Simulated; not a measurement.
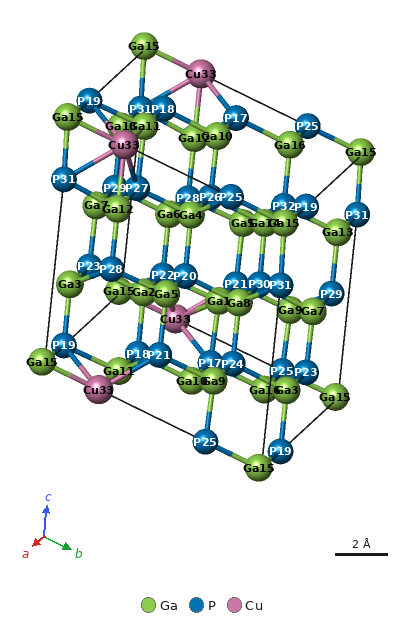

Fig. 1: The structure as given in the input (ball-and-stick view of the cell of the calculation, seen slightly off an axis; atoms are numbered from 1 in the order of the input).

**What a change does: geometry relaxation on Ga16CuP16**

System: Ga16CuP16 (defect cell, 33 atoms in the cell).
Method of the first run: DFT PBE, scalar-relativistic, plane waves, PAW, spin-polarised.

The structure derives from a Materials Project entry. Text and figures count atoms from 1; the logs count them from 0 in places.

## The input, the first run
```yaml
crystal:
  lattice:
    - [5.5051169748, 5.5051169748, -5.5051169748]
    - [-5.5051169748, -5.5051169748, -5.5051169748]
    - [-5.5051169748, 5.5051169748, 5.5051169748]
  atoms:
    - { symbol: Ga, position: [0.2621310608, 0.5121310608, 0.2621310608] }
    - { symbol: Ga, position: [0.4999051013, 0.25, 0.2519914447] }
    - { symbol: Ga, position: [0.7480085553, -0.0019914447, 0.2479136566] }
    - { symbol: Ga, position: [0.7480085553, 0.4979136566, 0.7480085553] }
    - { symbol: Ga, position: [0.0, 0.5019914447, 0.4999051013] }
    - { symbol: Ga, position: [0.2519914447, 0.25, 0.4999051013] }
    - { symbol: Ga, position: [0.5000948987, 0.0020863434, 0.5000948987] }
    - { symbol: Ga, position: [0.7520863434, 0.7500948987, 0.5000948987] }
    - { symbol: Ga, position: [1.0, 0.7499051013, 0.2519914447] }
    - { symbol: Ga, position: [0.4999051013, 0.5019914447, 0.0] }
    - { symbol: Ga, position: [0.7378689392, 0.25, 0.0] }
    - { symbol: Ga, position: [0.0, 0.25, 0.7378689392] }
    - { symbol: Ga, position: [0.2479136566, 0.9980085553, 0.7480085553] }
    - { symbol: Ga, position: [0.5000948987, 0.7500948987, 0.7520863434] }
    - { symbol: Ga, position: [0.0, -0.0121310608, 0.0] }
    - { symbol: Ga, position: [0.2519914447, 0.7499051013, 0.0] }
    - { symbol: P, position: [0.2496418923, 0.4996418923, 0.0] }
    - { symbol: P, position: [0.4921845235, 0.25, 0.0] }
    - { symbol: P, position: [0.7503581077, 0.0003581077, 0.0] }
    - { symbol: P, position: [0.75, 0.5, 0.5] }
    - { symbol: P, position: [0.0, 0.4996418923, 0.2496418923] }
    - { symbol: P, position: [0.2496418923, 0.25, 0.2496418923] }
    - { symbol: P, position: [0.5, 0.0, 0.25] }
    - { symbol: P, position: [0.75, 0.75, 0.25] }
    - { symbol: P, position: [0.0, 0.7421845235, 0.0] }
    - { symbol: P, position: [0.5, 0.5, 0.75] }
    - { symbol: P, position: [0.7503581077, 0.25, 0.7503581077] }
    - { symbol: P, position: [0.0, 0.25, 0.4921845235] }
    - { symbol: P, position: [0.25, 0.0, 0.5] }
    - { symbol: P, position: [0.5078154765, 0.7578154765, 0.5078154765] }
    - { symbol: P, position: [0.0, 0.0003581077, 0.7503581077] }
    - { symbol: P, position: [0.25, 0.75, 0.75] }
    - { symbol: Cu, position: [0.0, 0.25, 0.0], spin: 3.0 }
  host:
    lattice:
      - [0.0, 2.7525584874, 2.7525584874]
      - [2.7525584874, 0.0, 2.7525584874]
      - [2.7525584874, 2.7525584874, 0.0]
    atoms:
      - { symbol: Ga, position: [0.0, 0.0, 0.0] }
      - { symbol: P, position: [0.25, 0.25, 0.25] }
basis:
  ecutwfc: 420
  xc_grid: 2
kpoints:
  mp_grid: { grid: [2, 2, 2], shift: [0.5, 0.5, 0.5] }
hamiltonian:
  xc: pbe
scf:
  occupations: { method: gaussian, width: 0.01 }
output:
  forces: true
  stress: false
  eigenvalues: true
  populations: true
  charged_corrections:
    defect_position: [0.0, 0.25, 0.0]
    epsilon: [[12.8535, 0.0, 0.0], [0.0, 12.8535, 0.0], [0.0, 0.0, 12.8535]]
magnetization:
  spin_polarized: true
relax:
  adjacent_minimum: "off"
  f_tol: 0.025
  max_steps: 45
```

Launched with:
```bash
dft run input.yaml --threads 4 --pin off --max-ram 6144MiB --backend cpu --events-out ev --progress --plain --runs-dir out
```

Hardware: 4 threads of Arm Neoverse V1, 24 GiB of memory available, shared host.

## Output, shortened to warnings, some set-up lines, iterations and results (the first run)
```
Basis set: ecut = 420 eV, 13067 PW (Γ), exchange–correlation on 128×128×128 points (8 copies of the dense FFT grid, shifted against one another)
Symmetry: 24 space group operations
k-points: 2 of 8 (time reversal used)
Initial density: superposition of atomic densities (chi_scale 0.1, normalization cell)
[...]
SCF iter   1: F=—  HF=-79259.035252 eV  |F-HF|=—  |Δ(HF+E_count)|=         —  Δρ=6.95e-2 (↑6.95e-2 ↓2.21e-2)  dr2=4.30e1  dr2_m=6.23e0  M=1.000 μB ∫|m|=1.830 μB  β_m=0.30  …
SCF iter   2: F=—  HF=-79257.901028 eV  |F-HF|=—  |Δ(HF+E_count)|=    1.13e0  Δρ=6.66e-2 (↑2.90e-2 ↓6.66e-2)  dr2=1.44e1  dr2_m=1.20e1  M=0.972 μB ∫|m|=0.982 μB  β_m=0.30  …
SCF iter   3: F=—  HF=-79255.556877 eV  |F-HF|=—  |Δ(HF+E_count)|=    2.34e0  Δρ=3.42e-2 (↑3.03e-2 ↓3.42e-2)  dr2=4.12e0  dr2_m=5.42e0  M=1.000 μB ∫|m|=1.028 μB  β_m=0.30  …
SCF iter   4: F=—  HF=-79255.590871 eV  |F-HF|=—  |Δ(HF+E_count)|=   3.40e-2  Δρ=3.25e-2 (↑3.25e-2 ↓8.47e-3)  dr2=3.30e0  dr2_m=2.43e0  M=1.000 μB ∫|m|=1.061 μB  β_m=0.30  …
SCF iter   5: F=—  HF=-79255.417683 eV  |F-HF|=—  |Δ(HF+E_count)|=   1.73e-1  Δρ=2.47e-2 (↑1.07e-2 ↓2.47e-2)  dr2=1.08e0  dr2_m=1.89e0  M=1.000 μB ∫|m|=1.011 μB  β_m=0.30  …
[... 13 lines ...]
SCF iter   2: F=-79255.474722 eV  HF=-79255.474722 eV  |F-HF|=9.11e-8  |Δ(HF+E_count)|=   4.19e-8  Δρ=1.52e-6 (↑1.44e-6 ↓1.52e-6)  dr2=8.15e-8  dr2_m=2.96e-9  M=1.000 μB …
SCF iter   3: F=-79255.474722 eV  HF=-79255.474722 eV  |F-HF|=6.83e-8  |Δ(HF+E_count)|=   4.05e-8  Δρ=1.57e-6 (↑1.57e-6 ↓1.15e-6)  dr2=5.83e-8  dr2_m=1.86e-9  M=1.000 μB …
SCF iter   4: F=-79255.474722 eV  HF=-79255.474722 eV  |F-HF|=2.14e-9  |Δ(HF+E_count)|=   8.81e-8  Δρ=5.46e-7 (↑4.10e-7 ↓5.46e-7)  dr2=4.92e-9  dr2_m=4.10e-11  M=1.000 μB …
SCF 2 converged in 4 iterations: F = -79255.474722 eV  dr2 = 4.92e-9
relax step   2: F+E_penalty+E_count = -79255.47472226 eV  Δ(F+E_penalty+E_count) = -1.386e-7 eV  max|allowed force component| = 3.332e-3 eV/Å  Δτ_max = 0.0000 Å  (4 SCF …
SCF converged after 4 iterations
Magnetization: 1.0000 μB (154.0000 up, 153.0000 down)
Absolute magnetization: 1.0302 μB (∫|ρ↑−ρ↓|, with the PAW one-centre terms)
Spin contamination: 0.0005 ħ² per cell (⟨S²⟩ above its minimum at these occupations)
Per-site moments (μB) at R_I (Å): [(0.012010835184419838, 0.966337294343128), (0.007645935908364773, 0.9808542112329516), (0.007645935908364613, 0.9808542112329515), (0.007645935908364588, 0.9808542112329515), (0.007645935908364672, 0.9808542112329515), (0.007645935908364819, 0.9808542112329515), …
Free energy (F): -79255.474722 eV
Harris-Foulkes:  -79255.474722 eV  (|F-HF|=2.14e-9)
Internal energy: -79255.474722 eV  (E = F + TS)
E sigma→0 (E₀):  -79255.474722 eV
Fermi energy:    8.510550 eV
--- Per-component energies (eV) ---
  E_band       = -1451.847674
  E_kinetic    = 3271.734511
  E_local      = -42323.429136  (includes V_loc(G=0)·N_el)
  E_nonlocal   = 7739.441668
  E_hartree    = 19523.021938
  E_xc         = -2175.725428
  E_vxc        = -2011.885406  (∫ρ·V_xc dr)
  E_paw        = -42606.305278  (= ΣΔE_a)
  E_vpaw       = -7173.739689  (= ΣTr[D̂ρ^β])
  E_aug_tail   = -0.001247  (compensation charges beyond the density's cutoff)
  E_ewald      = -22684.211750
  E_smearing   = -0.000000  (= −TS)
  E_closure    = 0.000000  (closes the sum)
  Σ components = -79255.474722   (vs F -79255.474722, Δ=0.00e0)
--- Forces (eV/Å), atoms counted from 1 ---
  atom   1  Ga    -0.00160405     0.00160405    -0.00160405
  atom   2  Ga    -0.00025981    -0.00255723     0.00025981
[...]
```

The input of the second run differs as follows (lines with − go, lines with + come):
```diff
-    - { symbol: Cu, position: [0.0, 0.25, 0.0], spin: 3.0 }
+    - { symbol: Cu, position: [0.0, 0.25, 0.0], spin: 2.0 }
+total_charge: 1
```

How does the second run compare with the first run?

The total energies belong to different systems, so their difference says nothing on which is more stable or more accurate. The gap on the mesh goes from 0.08 to 1.82 eV. The net moment of the cell goes from 1.00 to 0.00 μB. A charged cell is computed with a uniform neutralising background, so its energy and pressure depend on the cell and aren't those of a real crystal. The SCF takes 26 iterations over all geometry steps against 19.

## Output, shortened to warnings, some set-up lines, iterations and results (the second run)
```
WARN: the starting moments were not kept: the SCF closed with an absolute magnetisation of 4.3e-4 μB, where they sum to 2 μB in size (1 site). That is at most 0.1 of that sum. Measured as dr2_m measures the in/out step, that magnetisation stands 1.2e-8 eV from none, at or under the dr2_threshold of 1.6e-5 eV: it is no larger than a step whose dr2_m would equal this threshold. The system may hold …
Basis set: ecut = 420 eV, 13067 PW (Γ), exchange–correlation on 128×128×128 points (8 copies of the dense FFT grid, shifted against one another)
Symmetry: 24 space group operations
k-points: 2 of 8 (time reversal used)
Initial density: superposition of atomic densities (chi_scale 0.1, normalization cell)
[...]
SCF iter   1: F=—  HF=-79267.037496 eV  |F-HF|=—  |Δ(HF+E_count)|=         —  Δρ=4.77e-2 (↑4.77e-2 ↓3.04e-2)  dr2=1.68e1  dr2_m=5.84e0  M=0.000 μB ∫|m|=0.625 μB  β_m=0.30  …
SCF iter   2: F=—  HF=-79265.080938 eV  |F-HF|=—  |Δ(HF+E_count)|=    1.96e0  Δρ=3.48e-2 (↑2.68e-2 ↓3.48e-2)  dr2=6.99e0  dr2_m=4.07e0  M=0.000 μB ∫|m|=0.267 μB  β_m=0.30  …
SCF iter   3: F=—  HF=-79264.190045 eV  |F-HF|=—  |Δ(HF+E_count)|=   8.91e-1  Δρ=2.53e-2 (↑2.53e-2 ↓1.62e-2)  dr2=3.09e0  dr2_m=1.95e0  M=0.000 μB ∫|m|=0.293 μB  β_m=0.30  …
SCF iter   4: F=—  HF=-79263.789798 eV  |F-HF|=—  |Δ(HF+E_count)|=   4.00e-1  Δρ=1.46e-2 (↑1.40e-2 ↓1.46e-2)  dr2=3.03e-1  dr2_m=1.19e0  M=0.000 μB ∫|m|=0.174 μB  β_m=0.30  …
SCF iter   5: F=—  HF=-79263.861421 eV  |F-HF|=—  |Δ(HF+E_count)|=   7.16e-2  Δρ=1.14e-2 (↑9.32e-3 ↓1.14e-2)  dr2=4.91e-2  dr2_m=6.48e-1  M=0.000 μB ∫|m|=0.136 μB  β_m=0.30  …
[... 22 lines ...]
SCF iter   4: F=—  HF=-79263.970414 eV  |F-HF|=—  |Δ(HF+E_count)|=   4.10e-6  Δρ=6.22e-6 (↑6.22e-6 ↓6.22e-6)  dr2=9.65e-7  dr2_m=1.59e-13  M=0.000 μB ∫|m|=0.000 μB  β_m=0.61  …
SCF iter   5: F=—  HF=-79263.970414 eV  |F-HF|=—  |Δ(HF+E_count)|=   2.76e-7  Δρ=2.02e-6 (↑2.01e-6 ↓2.02e-6)  dr2=1.07e-7  dr2_m=7.80e-14  M=0.000 μB ∫|m|=0.000 μB  β_m=0.58  …
SCF iter   6: F=-79263.970415 eV  HF=-79263.970414 eV  |F-HF|=7.09e-9  |Δ(HF+E_count)|=   1.57e-9  Δρ=8.94e-7 (↑8.93e-7 ↓8.94e-7)  dr2=1.63e-8  dr2_m=7.83e-15  M=0.000 μB …
SCF 3 converged in 6 iterations: F = -79263.970415 eV  dr2 = 1.63e-8
relax step   3: F+E_penalty+E_count = -79263.97041450 eV  Δ(F+E_penalty+E_count) = -5.344e-4 eV  max|allowed force component| = 3.736e-3 eV/Å  Δτ_max = 0.0024 Å  (6 SCF …
SCF converged after 6 iterations
Magnetization: 0.0000 μB (153.0000 up, 153.0000 down)
Absolute magnetization: 0.0000 μB (∫|ρ↑−ρ↓|, with the PAW one-centre terms)
Spin contamination: 0.0000 ħ² per cell (⟨S²⟩ above its minimum at these occupations)
Per-site moments (μB) at R_I (Å): [(-6.395372724582599e-10, 0.9594319086020459), (-5.099788279607692e-10, 0.9796752362280842), (-5.099784472805528e-10, 0.9796752362280841), (-5.099785017199522e-10, 0.9796752362280847), (-5.099782800397408e-10, 0.9796752362280842), (-5.099787072733901e-10, …
Free energy (F): -79263.970415 eV
Harris-Foulkes:  -79263.970414 eV  (|F-HF|=7.09e-9)
Internal energy: -79263.970415 eV  (E = F + TS)
E sigma→0 (E₀):  -79263.970415 eV
Fermi energy:    7.591102 eV
--- Per-component energies (eV) ---
  E_band       = -1461.012080
  E_kinetic    = 3258.859056
  E_local      = -42299.432720  (includes V_loc(G=0)·N_el)
  E_nonlocal   = 7740.664448
  E_hartree    = 19509.035299
  E_xc         = -2165.465236
  E_vxc        = -1998.531640  (∫ρ·V_xc dr)
  E_paw        = -42609.785253  (= ΣΔE_a)
  E_vpaw       = -7180.635446  (= ΣTr[D̂ρ^β])
  E_aug_tail   = -0.001253  (compensation charges beyond the density's cutoff)
  E_ewald      = -22697.844755
  E_smearing   = -0.000000  (= −TS)
  E_closure    = -0.000000  (closes the sum)
  E_deformation_potential = 13.471090  (in the stress; not in F)
  Σ components = -79263.970415   (vs F -79263.970415, Δ=0.00e0)
--- Forces (eV/Å), atoms counted from 1 ---
[...]
```

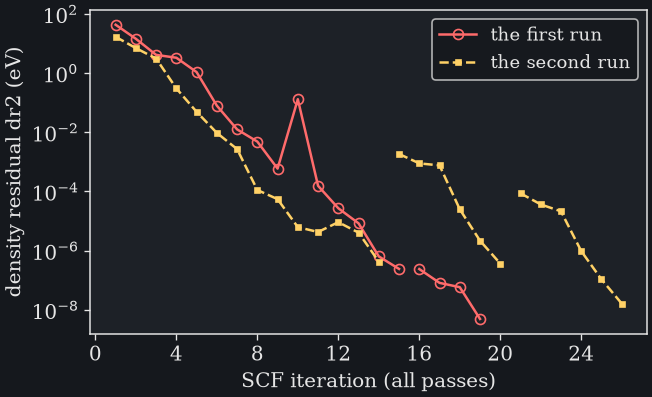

Fig. 2: Convergence of the two runs: density residual dr2 against the SCF iteration. A break in a curve parts two SCF passes. The first run takes 19 iterations in all, and the second run takes 26.

## The two runs side by side

| quantity | the first run | the second run |
| --- | --- | --- |
| outcome | converged | converged |
| free energy per atom (eV) | −2401.6811 | −2401.9385 |
| gap on the mesh (eV) | 0.08 | 1.82 |
| net moment of the cell (μB) | 1.00 | 0.00 |
| absolute moment of the cell (μB) | 1.03 | 0.00 |
| largest force (eV/Å) | 0.006 | 0.006 |
| SCF iterations | 19 | 26 |
| irreducible k-points | 2 | 2 |
| wall time (shared host) | 81 s | 1.7 min |

For the second run: Warnings: starting moments were lost or changed.
